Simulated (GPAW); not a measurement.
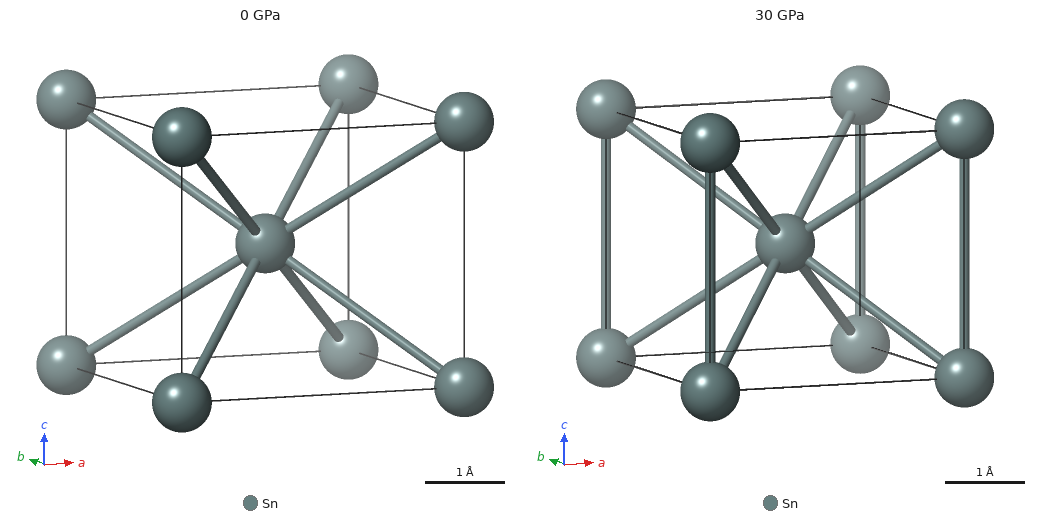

Sn, space group I4/mmm (No. 139), relaxed (cell and atoms) under a series of hydrostatic pressures; the conventional cell is drawn at the lowest and the highest, to one scale (sticks follow a distance rule). The start was a structure listed in the Materials Project. This isn't the form of Sn at room conditions, which is tetragonal (white tin).

Alike in all runs: GPAW 26.7.0; functional PBEsol; potentials PAW data sets generated in the run's folder for this functional; cutoff 600 eV; k mesh 9 × 9 × 9 on the run's cell of 1 atom; occupations fermi-dirac, width 0.05 eV; no spin polarisation; no spin-orbit coupling.

```tsv
pressure (GPa)	volume (Å³/atom)	a (Å)	c (Å)
0.0	26.068	3.900	3.427
2.0	?	?	?
5.0	24.150	3.769	3.400
10.0	22.885	3.701	3.341
20.0	21.041	3.583	3.278
30.0	19.792	3.513	3.207
```

**Fit a third-order Birch-Murnaghan equation to the rows given and use it to fill in the volume that is left out.**

The fit gives V0 = 26.05 Å³/atom, B0 = 56 GPa and B0′ = 4.8, which puts the volume at 2.0 GPa at 25.20 Å³/atom. The run gave volume 25.214 Å³/atom; a 3.848 Å; c 3.406 Å.

**Which axis yields most up to 30 GPa?**

The a axis: a −9.9 %, c −6.4 %, against −24.1 % in volume.

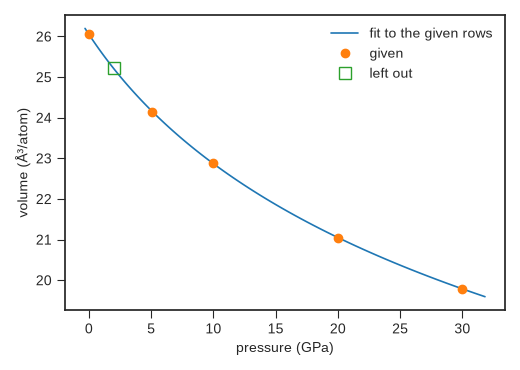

Volume against pressure, with the fit. The structure was kept in its own symmetry, so a change to another phase within this range wouldn't be seen.

Caveat: the grids may change between steps.

Cost: 6 timed runs behind this (PBEsol cell relaxation) needed 62 s to 1.7 min of wall time each (median 97 s), on one thread of Arm Neoverse V2. The hosts were shared with other jobs, which can slow a run.
